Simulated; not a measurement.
## Nudged elastic band of NaAl16N16 (charge +1) (part 3 of 3)

The same run, continued: NaAl16N16 (defect cell, 33 atoms in the cell, total charge +1); DFT PBE, scalar-relativistic, plane waves, PAW, no spin polarisation; cutoff 420 eV, 2×2×2 k-mesh, Gaussian smearing of 0.02 eV. The structure derives from a Materials Project entry. It belongs to a series of runs on one base structure; here: climbing-image band for the jump of Na by 3.11 A.

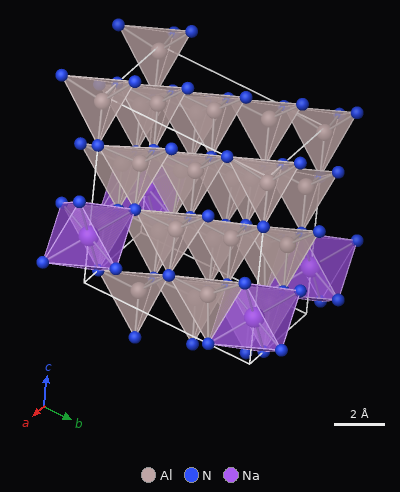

The starting structure (polyhedral view of the cell of the calculation, seen slightly off an axis; polyhedra are completed across the faces of the cell).

**The last band as extended XYZ (Å, eV, eV/Å)**
```
33
Lattice="-4.4032 -4.4032 4.4032 4.4032 -4.4032 -4.4032 4.4032 4.4032 4.4032" Properties=species:S:1:pos:R:3:forces:R:3 image=0 energy=-16277.26456
Al    2.1781    2.1781    4.4079    0.0003   0.0003  -0.0001
Al   -0.1351   -0.1351   -0.1352    0.0003   0.0003   0.0007
Al    4.4267   -2.2251    2.1968   -0.0002   0.0002   0.0003
Al    2.1968   -4.3796   -2.2251    0.0001  -0.0003   0.0003
Al    4.2680   -2.0664   -2.0664    0.0008  -0.0009  -0.0006
Al   -2.0665   -2.0665    4.2680   -0.0003  -0.0002   0.0006
Al    0.0235    0.0235    4.4079   -0.0003  -0.0003  -0.0001
Al    4.4079    2.1781    2.1781   -0.0001   0.0002   0.0002
Al    2.1968   -2.2251    4.4267    0.0003   0.0003  -0.0003
Al    0.0235   -4.3984    0.0235   -0.0003  -0.0003  -0.0003
Al    2.1780   -2.2064    0.0235    0.0003   0.0004  -0.0003
Al    4.4080    0.0235    0.0235   -0.0004  -0.0003  -0.0003
Al    2.1781   -4.3984    2.1781    0.0003  -0.0002   0.0003
Al   -2.2251   -4.3796    2.1968    0.0003  -0.0003   0.0004
Al    0.0235   -2.2063    2.1781   -0.0002   0.0001   0.0002
Al    2.3368   -0.1352    2.3367   -0.0008   0.0008  -0.0005
N     5.5040   -1.1008    1.1008    0.0000   0.0000   0.0000
N     3.3058   -3.3024   -3.3024   -0.0005   0.0001   0.0001
N     3.3734   -1.1718    3.3734    0.0011  -0.0011   0.0011
N     1.1008   -3.3024   -1.1008    0.0000   0.0000   0.0000
N     3.2313   -1.0297   -1.0297   -0.0011   0.0011   0.0011
N     1.1008   -5.5074    1.1008   -0.0001   0.0006   0.0001
N     3.3024   -3.3024    1.1008    0.0000   0.0000   0.0000
N     3.2313    3.2313    3.2314   -0.0011  -0.0011  -0.0011
N     1.1008   -1.1008    5.5040    0.0000   0.0000  -0.0001
N    -1.1008   -3.3024    1.1008    0.0000   0.0000  -0.0001
N     1.1008   -1.0974    1.1008    0.0001  -0.0005   0.0001
N     3.2990    1.1008    1.1008    0.0006  -0.0001   0.0001
N     1.1008   -3.3024    3.3024    0.0000   0.0000   0.0000
N    -3.3024   -3.3024    3.3058    0.0000   0.0000  -0.0007
N    -1.0298   -1.0298    3.2314    0.0011   0.0011  -0.0011
N     1.1008    1.1008    3.2990    0.0000   0.0000   0.0004
Na    1.1008    1.1008    1.1009    0.0000   0.0000  -0.0004
33
Lattice="-4.4032 -4.4032 4.4032 4.4032 -4.4032 -4.4032 4.4032 4.4032 4.4032" Properties=species:S:1:pos:R:3:forces:R:3 image=1 energy=-16276.53565
Al    2.1616    2.1755    4.4129    0.0045  -0.0398  -0.0353
Al   -0.2469   -0.1187   -0.1187    0.1727  -0.1639  -0.1639
Al    4.3975   -2.2070    2.1716    0.0838  -0.0842   0.0504
Al    2.1807   -4.3743   -2.2271    0.0342  -0.0038  -0.0426
Al    4.3418   -2.1509   -2.1508   -0.0909   0.0889   0.0889
Al   -2.0912   -1.9681    4.2864    0.1408  -0.1639  -0.1651
Al    0.0150    0.0295    4.4121    0.0391  -0.0082  -0.0317
Al    4.4229    2.1967    2.1967   -0.0588  -0.0914  -0.0914
Al    2.1807   -2.2271    4.4320    0.0342  -0.0426  -0.0038
Al    0.0150   -4.3943    0.0295    0.0391  -0.0317  -0.0082
Al    2.1796   -2.2133    0.0104    0.0332   0.0591  -0.0317
Al    4.4042    0.0098    0.0098   -0.0675  -0.0252  -0.0252
Al    2.1616   -4.3934    2.1755    0.0045  -0.0353  -0.0398
Al   -2.2236   -4.3928    2.1899    0.0332  -0.0317   0.0591
Al   -0.0056   -2.2316    2.1961    0.0838   0.0504  -0.0841
Al    2.3120   -0.1167    2.4351    0.1408  -0.1651  -0.1638
N     5.4997   -1.0964    1.0938   -0.0017  -0.0349  -0.0010
N     3.3115   -3.3124   -3.3124    0.0780  -0.0609  -0.0609
N     3.3693   -1.1791    3.3965    0.0609  -0.0510   0.0004
N     1.0961   -3.3096   -1.0966    0.0067   0.0029  -0.0293
N     3.2673   -1.0772   -1.0772    0.0300  -0.0294  -0.0294
N     1.1005   -5.5247    1.0905    0.0626  -0.0843  -0.0589
N     3.2870   -3.3091    1.0936    0.0328   0.0029  -0.0024
N     3.1971    3.2237    3.2237   -0.0085  -0.0502  -0.0502
N     1.0961   -1.0966    5.4968    0.0067  -0.0293   0.0029
N    -1.1162   -3.3096    1.0940    0.0328  -0.0024   0.0029
N     1.0722   -1.1737    1.1174    0.1225   0.1656  -0.1180
N     3.3635    1.1178    1.1178   -0.1539  -0.1199  -0.1199
N     1.0966   -3.3094    3.3068   -0.0017  -0.0010  -0.0349
N    -3.3310   -3.2858    3.2294    0.1225  -0.1180   0.1656
N    -1.0339   -1.0067    3.2241    0.0609   0.0004  -0.0510
N     1.1005    1.0905    3.2816    0.0626  -0.0589  -0.0843
Na    1.3574    0.8307    0.8307   -1.1397   1.1569   1.1569
33
Lattice="-4.4032 -4.4032 4.4032 4.4032 -4.4032 -4.4032 4.4032 4.4032 4.4032" Properties=species:S:1:pos:R:3:forces:R:3 image=2 energy=-16275.80013
Al    2.1607    2.1746    4.4089   -0.0039  -0.0038  -0.0028
Al   -0.2879   -0.0897   -0.0897    0.0015  -0.0025  -0.0025
Al    4.3755   -2.1963    2.1467   -0.0063   0.0022  -0.0001
Al    2.1730   -4.3841   -2.2287    0.0065   0.0011  -0.0010
Al    4.3650   -2.1860   -2.1860    0.0021  -0.0012  -0.0012
Al   -2.1330   -1.9351    4.3133   -0.0012  -0.0086  -0.0028
Al    0.0050    0.0194    4.4087    0.0004   0.0018  -0.0044
Al    4.4355    2.2074    2.2074    0.0072   0.0023   0.0023
Al    2.1730   -2.2287    4.4223    0.0065  -0.0010   0.0011
Al    0.0050   -4.3977    0.0194    0.0004  -0.0044   0.0018
Al    2.1729   -2.2405    0.0060   -0.0019   0.0039   0.0010
Al    4.4201    0.0056    0.0056    0.0012   0.0020   0.0020
Al    2.1607   -4.3974    2.1746   -0.0039  -0.0028  -0.0038
Al   -2.2302   -4.3972    2.1626   -0.0019   0.0010   0.0039
Al   -0.0277   -2.2564    2.2069   -0.0063  -0.0001   0.0022
Al    2.2702   -0.0899    2.4681   -0.0012  -0.0028  -0.0086
N     5.5002   -1.1005    1.0846    0.0011  -0.0023   0.0050
N     3.2897   -3.3086   -3.3086   -0.0012  -0.0036  -0.0036
N     3.3551   -1.1760    3.3847   -0.0032   0.0029   0.0078
N     1.0943   -3.3210   -1.0999   -0.0053  -0.0004  -0.0061
N     3.2590   -1.0799   -1.0799    0.0000   0.0000   0.0000
N     1.0854   -5.5146    1.0945    0.0007   0.0077  -0.0014
N     3.2793   -3.3206    1.0843    0.0058  -0.0028   0.0083
N     3.1983    3.2278    3.2278   -0.0087   0.0023   0.0023
N     1.0943   -1.0999    5.4854   -0.0053  -0.0061  -0.0004
N    -1.1239   -3.3189    1.0826    0.0058   0.0083  -0.0028
N     1.0413   -1.2225    1.1363    0.0091  -0.0035   0.0015
N     3.4033    1.1368    1.1368   -0.0042   0.0010   0.0010
N     1.0970   -3.3185    3.3027    0.0011   0.0050  -0.0023
N    -3.3619   -3.2669    3.1807    0.0091   0.0015  -0.0035
N    -1.0480   -1.0185    3.2272   -0.0032   0.0078   0.0029
N     1.0854    1.0945    3.2917    0.0007  -0.0014   0.0077
Na    1.6523    0.5282    0.5282   -0.0011  -0.0035  -0.0035
33
Lattice="-4.4032 -4.4032 4.4032 4.4032 -4.4032 -4.4032 4.4032 4.4032 4.4032" Properties=species:S:1:pos:R:3:forces:R:3 image=3 energy=-16277.03768
Al    2.1655    2.1836    4.3988    0.0135   0.0758   0.0038
Al   -0.2145   -0.0324   -0.0324    0.0808   0.1941   0.1941
Al    4.3539   -2.1966    2.1528   -0.0321   0.0751   0.0639
Al    2.1713   -4.4039   -2.2208   -0.0063  -0.0077   0.0683
Al    4.3646   -2.2064   -2.2065    0.0533  -0.0146  -0.0146
Al   -2.2048   -1.9972    4.3780   -0.1508  -0.1962   0.1452
Al   -0.0224    0.0009    4.3972   -0.0315  -0.0131   0.0090
Al    4.4245    2.2225    2.2225   -0.0704   0.0279   0.0279
Al    2.1713   -2.2208    4.4024   -0.0063   0.0683  -0.0077
Al   -0.0224   -4.4092    0.0009   -0.0315   0.0090  -0.0130
Al    2.1578   -2.3068   -0.0003    0.0322  -0.1980   0.0628
Al    4.4927    0.0071    0.0071    0.0712   0.0128   0.0128
Al    2.1655   -4.4075    2.1836    0.0135   0.0038   0.0758
Al   -2.2454   -4.4035    2.0964    0.0322   0.0628  -0.1980
Al   -0.0493   -2.2504    2.2065   -0.0321   0.0639   0.0751
Al    2.1983   -0.0251    2.4060   -0.1508   0.1452  -0.1962
N     5.4998   -1.1162    1.0936    0.0062   0.0197   0.0475
N     3.2540   -3.3010   -3.3011   -0.0936   0.0817   0.0817
N     3.3080   -1.1453    3.3416   -0.1043   0.1232  -0.0570
N     1.0760   -3.3363   -1.1091   -0.0380   0.0205   0.0071
N     3.2647   -1.0991   -1.0991    0.1135  -0.0538  -0.0538
N     1.0541   -5.4894    1.1096   -0.0219   0.0784   0.0417
N     3.2711   -3.3322    1.0858    0.0411  -0.0237   0.0892
N     3.2266    3.2647    3.2647    0.0829   0.1115   0.1115
N     1.0760   -1.1091    5.4700   -0.0380   0.0071   0.0205
N    -1.1321   -3.3173    1.0710    0.0411   0.0892  -0.0237
N     1.0180   -1.1760    1.1408   -0.0306   0.1224   0.0797
N     3.3634    1.1608    1.1608   -0.1557  -0.0112  -0.0112
N     1.0967   -3.3095    3.2870    0.0062   0.0475   0.0197
N    -3.3851   -3.2624    3.2272   -0.0306   0.0797   0.1224
N    -1.0951   -1.0616    3.2578   -0.1043  -0.0570   0.1232
N     1.0541    1.1096    3.3169   -0.0219   0.0417   0.0784
Na    2.0819    0.1280    0.1280    0.5632  -0.9860  -0.9860
33
Lattice="-4.4032 -4.4032 4.4032 4.4032 -4.4032 -4.4032 4.4032 4.4032 4.4032" Properties=species:S:1:pos:R:3:forces:R:3 image=4 energy=-16276.40421
Al    2.1728    2.2181    4.3868   -0.0148  -0.0511   0.0145
Al   -0.2611    0.0510    0.0510    0.0149  -0.1941  -0.1941
Al    4.3632   -2.1530    2.1839   -0.0733   0.0069  -0.0722
Al    2.1630   -4.4098   -2.1856    0.0119  -0.0162  -0.0473
Al    4.4291   -2.2192   -2.2192    0.0131  -0.0765  -0.0765
Al   -2.2365   -2.1323    4.3902   -0.0420   0.1174  -0.0397
Al   -0.0061   -0.0159    4.3960   -0.0494   0.0102  -0.0118
Al    4.3692    2.1900    2.1900    0.0330   0.0328   0.0328
Al    2.1630   -2.1856    4.3965    0.0119  -0.0473  -0.0162
Al   -0.0061   -4.4104   -0.0159   -0.0494  -0.0118   0.0102
Al    2.2291   -2.4417    0.0514   -0.1874   0.0261  -0.1963
Al    4.4501   -0.0134   -0.0134    0.1210  -0.0364  -0.0364
Al    2.1728   -4.4195    2.2181   -0.0148   0.0145  -0.0511
Al   -2.1741   -4.3517    1.9615   -0.1874  -0.1963   0.0261
Al   -0.0400   -2.2193    2.2501   -0.0733  -0.0723   0.0069
Al    2.1667   -0.0130    2.2709   -0.0420  -0.0397   0.1174
N     5.4998   -1.0932    1.0987    0.0063  -0.0204  -0.0171
N     3.2125   -3.2516   -3.2516    0.0622  -0.0936  -0.0936
N     3.2780   -1.0932    3.3208   -0.0140  -0.0221   0.0052
N     1.0707   -3.3126   -1.1083   -0.0742  -0.1020  -0.0729
N     3.3816   -1.1559   -1.1559   -0.0086  -0.1080  -0.1080
N     1.0866   -5.4859    1.0988   -0.0235   0.0049  -0.0143
N     3.3311   -3.3699    1.1517   -0.0976   0.0587  -0.0956
N     3.2705    3.2952    3.2952   -0.1010  -0.0764  -0.0764
N     1.0707   -1.1083    5.4937   -0.0742  -0.0729  -0.1020
N    -1.0721   -3.2514    1.0332   -0.0975  -0.0956   0.0587
N     1.0237   -1.1557    1.2020   -0.1088  -0.1085  -0.0025
N     3.2511    1.0715    1.0715   -0.0591  -0.0601  -0.0601
N     1.0966   -3.3045    3.3100    0.0063  -0.0171  -0.0204
N    -3.3794   -3.2012    3.2474   -0.1088  -0.0024  -0.1085
N    -1.1252   -1.0824    3.3099   -0.0140   0.0052  -0.0221
N     1.0866    1.0988    3.3204   -0.0235  -0.0143   0.0049
Na    1.9010   -0.2789   -0.2789    1.2579   1.2584   1.2584
33
Lattice="-4.4032 -4.4032 4.4032 4.4032 -4.4032 -4.4032 4.4032 4.4032 4.4032" Properties=species:S:1:pos:R:3:forces:R:3 image=5 energy=-16276.08262
Al    2.1767    2.2231    4.3715    0.0158   0.0335   0.0026
Al   -0.2698    0.1037    0.1037    0.0449   0.1320   0.1320
Al    4.3871   -2.1678    2.1967    0.0616  -0.0163   0.0613
Al    2.1587   -4.4171   -2.1805    0.0023   0.0158   0.0358
Al    4.4257   -2.2064   -2.2064   -0.0147   0.0591   0.0591
Al   -2.2238   -2.1839    4.3917    0.0202  -0.0731   0.0211
Al    0.0101   -0.0313    4.3888    0.0346   0.0003   0.0178
Al    4.3584    2.1682    2.1682   -0.0625  -0.0634  -0.0634
Al    2.1587   -2.1805    4.3892    0.0023   0.0358   0.0158
Al    0.0101   -4.4176   -0.0313    0.0346   0.0178   0.0003
Al    2.2928   -2.4616    0.1041    0.1396   0.0522   0.1318
Al    4.4095   -0.0117   -0.0117   -0.0713   0.0232   0.0232
Al    2.1767   -4.4349    2.2231    0.0158   0.0026   0.0335
Al   -2.1104   -4.2991    1.9416    0.1396   0.1318   0.0522
Al   -0.0161   -2.2065    2.2354    0.0616   0.0613  -0.0163
Al    2.1793   -0.0115    2.2193    0.0202   0.0211  -0.0731
N     5.4989   -1.0968    1.0929    0.0015   0.0179   0.0184
N     3.1931   -3.2303   -3.2303   -0.0123   0.0630   0.0630
N     3.2834   -1.0969    3.3087    0.0191   0.0175   0.0003
N     1.0954   -3.2892   -1.0948    0.0466   0.0625   0.0469
N     3.3844   -1.1298   -1.1298   -0.0380   0.0872   0.0872
N     1.0941   -5.4979    1.0930    0.0159   0.0013   0.0197
N     3.3635   -3.4005    1.1730    0.0599  -0.0157   0.0619
N     3.3051    3.3087    3.3087    0.0622   0.0452   0.0452
N     1.0954   -1.0948    5.5171    0.0466   0.0469   0.0625
N    -1.0397   -3.2302    1.0027    0.0599   0.0620  -0.0158
N     1.0611   -1.1297    1.1938    0.0855   0.0868  -0.0349
N     3.2705    1.0799    1.0799    0.0153   0.0153   0.0153
N     1.0957   -3.3103    3.3064    0.0015   0.0183   0.0179
N    -3.3421   -3.2094    3.2734    0.0855  -0.0349   0.0868
N    -1.1198   -1.0944    3.3063    0.0191   0.0003   0.0175
N     1.0941    1.0930    3.3084    0.0159   0.0197   0.0013
Na    1.4824   -0.7087   -0.7087   -0.9288  -0.9270  -0.9270
33
Lattice="-4.4032 -4.4032 4.4032 4.4032 -4.4032 -4.4032 4.4032 4.4032 4.4032" Properties=species:S:1:pos:R:3:forces:R:3 image=6 energy=-16277.26456
Al    2.1968    2.2251    4.3796    0.0004  -0.0003   0.0003
Al   -0.1351    0.1351    0.1352    0.0003  -0.0003  -0.0007
Al    4.4267   -2.1968    2.2251   -0.0003  -0.0001  -0.0003
Al    2.1781   -4.4079   -2.1781    0.0002   0.0001  -0.0002
Al    4.4079   -2.1781   -2.1781   -0.0002  -0.0003  -0.0003
Al   -2.2251   -2.1968    4.3796    0.0003  -0.0003   0.0003
Al    0.0235   -0.0235    4.3984   -0.0003   0.0003   0.0001
Al    4.2680    2.0664    2.0665    0.0008   0.0008   0.0005
Al    2.1781   -2.1781    4.3984    0.0003  -0.0003   0.0001
Al    0.0235   -4.4080   -0.0235   -0.0003   0.0004   0.0003
Al    2.3367   -2.3367    0.1351   -0.0002   0.0003  -0.0006
Al    4.4080   -0.0235   -0.0235   -0.0003   0.0003   0.0003
Al    2.1968   -4.4267    2.2251    0.0001   0.0002  -0.0002
Al   -2.0664   -4.2680    2.0664   -0.0009  -0.0008   0.0006
Al    0.0235   -2.1781    2.2064   -0.0003  -0.0003  -0.0004
Al    2.1781   -0.0235    2.2064    0.0002   0.0002  -0.0003
N     5.5040   -1.1008    1.1008    0.0000   0.0000   0.0000
N     3.2313   -3.2313   -3.2314   -0.0011   0.0011   0.0011
N     3.3024   -1.1008    3.3024    0.0000   0.0000   0.0000
N     1.1008   -3.2990   -1.1008   -0.0001  -0.0006  -0.0001
N     3.2990   -1.1008   -1.1008    0.0006   0.0001  -0.0001
N     1.1008   -5.5040    1.1008    0.0000   0.0000   0.0000
N     3.3734   -3.3734    1.1718    0.0011  -0.0011   0.0011
N     3.3058    3.3024    3.3024   -0.0005  -0.0001  -0.0001
N     1.1008   -1.1008    5.5073    0.0000   0.0000  -0.0004
N    -1.0297   -3.2313    1.0297    0.0011   0.0011  -0.0011
N     1.1008   -1.1008    1.0974    0.0000   0.0000   0.0007
N     3.2313    1.0297    1.0297   -0.0011  -0.0011  -0.0011
N     1.1008   -3.3024    3.3024    0.0000   0.0000   0.0000
N    -3.3024   -3.3058    3.3024    0.0001   0.0005  -0.0001
N    -1.1008   -1.1008    3.3024    0.0000   0.0000   0.0001
N     1.1008    1.1008    3.3024    0.0000   0.0000   0.0000
Na    1.1008   -1.1008   -1.1009    0.0000   0.0000   0.0004
```

**Results in brief**

| quantity | value |
| --- | --- |
| outcome | converged |
| highest image above the start | 1.464 eV |
| highest image above the end | 1.464 eV |
| electrons treated | 136 |
| wall time | 8.4 min (CPU time 23 min) |
| peak memory | 1.7 GiB |

The order of the saddle point was not checked.

Hardware: 4 threads of Arm Neoverse V1. The host was shared with other jobs. The program was a development build.
